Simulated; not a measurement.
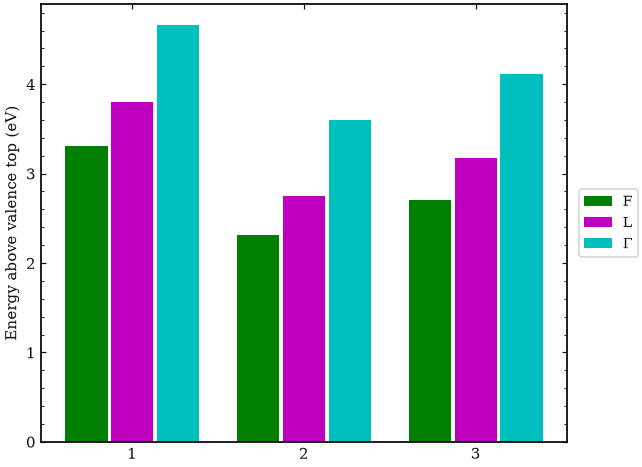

Lowest conduction level at each named k point, counted from the valence-band top at Γ, by several methods on one cell of KLuS₂, space group R-3m (No. 166), 4 atoms in the primitive cell, relaxed with r2SCAN; a = 3.951 Å, c = 21.899 Å (hexagonal axes). All runs are without spin-orbit coupling and carry no moments. The names follow the standardised cell of this lattice; in reduced coordinates of the cell that was run, F is (0.5, 0, 0.5) and L is (0.5, 0, 0).

Which column is which method? They are r2SCAN, HSE06 and PBE.

1 is HSE06; 2 is PBE; 3 is r2SCAN.

| method | program | F (eV) | L (eV) | Γ (eV) |
| --- | --- | --- | --- | --- |
| PBE | unnamed code | 2.31 | 2.75 | 3.60 |
| r2SCAN | unnamed code | 2.70 | 3.17 | 4.11 |
| HSE06 | unnamed code | 3.31 | 3.80 | 4.66 |

Does HSE06 shift these levels rigidly from PBE?

The shifts are +1.00 eV at F, +1.05 eV at L and +1.06 eV at Γ, and at points that aren't plotted +1.17 eV (Z): over the named points that both runs hold, a spread of 0.17 eV on a mean of 1.07 eV, so one shift describes them only roughly.

Settings. PBE: built-in PAW set, 8×8×8 k mesh, 420 eV cutoff, Fermi-Dirac smearing of 0.02 eV. r2SCAN: built-in PAW set, 8×8×8 k mesh, 500 eV cutoff, fixed occupations. HSE06: built-in PAW set, 6×6×6 k mesh, 420 eV cutoff, fixed occupations.

Spin-orbit coupling is left out, which matters for Lu. LDA, GGA and most meta-GGA functionals understate gaps. PBE and r2SCAN: semilocal functionals put the filled 4f levels of Lu too high. r2SCAN and HSE06: the PAW data sets were made with another functional. HSE06: the k mesh is thin for exact exchange. The names follow the standardised cell of this lattice; in reduced coordinates of the cell that was run, Z is (0.5, 0.5, 0.5).

Wall times with 4 atoms in the input: PBE single point, 4.9 s; r2SCAN single point, 9 s; HSE06 single point, 4.2 min. They ran on 4 threads of Arm Neoverse V1. Launch command: `dft run input.yaml --threads 4 --pin off --max-ram 4608MiB --backend cpu --events-out ev --progress --plain --runs-dir out`. The times give a sense of scale, and aren't a controlled comparison. The hosts were shared, so the times are rough. The program was a development build.
